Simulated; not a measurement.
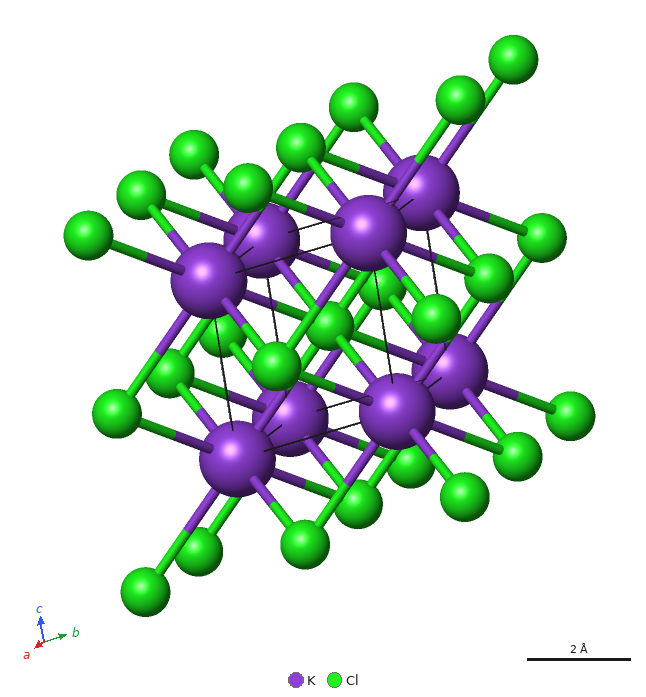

The image is a ball-and-stick drawing of a crystal, viewed slightly off an axis. The lines enclose the simulation cell; boundary atoms appear with their images. A few atoms beyond the faces are included.

The calculation's input:
```yaml
crystal:
  lattice:
    - [0.0, 3.282344, 3.029856]
    - [3.282344, 0.0, 3.029856]
    - [3.282344, 3.282344, 0.0]
  atoms:
    - { symbol: K, position: [0.0, 0.0, 0.0] }
    - { symbol: Cl, position: [0.5, 0.5, 0.5] }
basis:
  ecutwfc: 420
kpoints:
  mp_grid: { grid: [6, 6, 6] }
hamiltonian:
  xc: pbesol
scf:
  occupations: { method: gaussian, width: 0.05 }
output:
  forces: true
  stress: true
  eigenvalues: true
```

Results below were computed with an electronic-structure code, DFT PBEsol, scalar-relativistic, plane waves, PAW; the settings were a 420 eV plane-wave basis, k-grid 6×6×6, Gaussian smearing of 0.05 eV, no spin polarisation.

Predict the gap.

An insulator at this level, with a gap of 4.84 eV on the k-mesh (the true edges may lie between mesh points, so the gap can be somewhat smaller).

What pressure does the calculation give for this cell?

The computed pressure is -0.8 GPa (stretched: it would shrink). The stress isn't hydrostatic: its largest component is 1.6 GPa in size.

The model was built from a measured structure from the Crystallography Open Database. The cell was then strained or its atoms displaced on purpose. It was run through an electronic-structure code as a DFT input.

Time and hardware: the PBEsol single point behind this (2 atoms in its input) took 2.7 s on one thread (processor not recorded). The program was a development build.
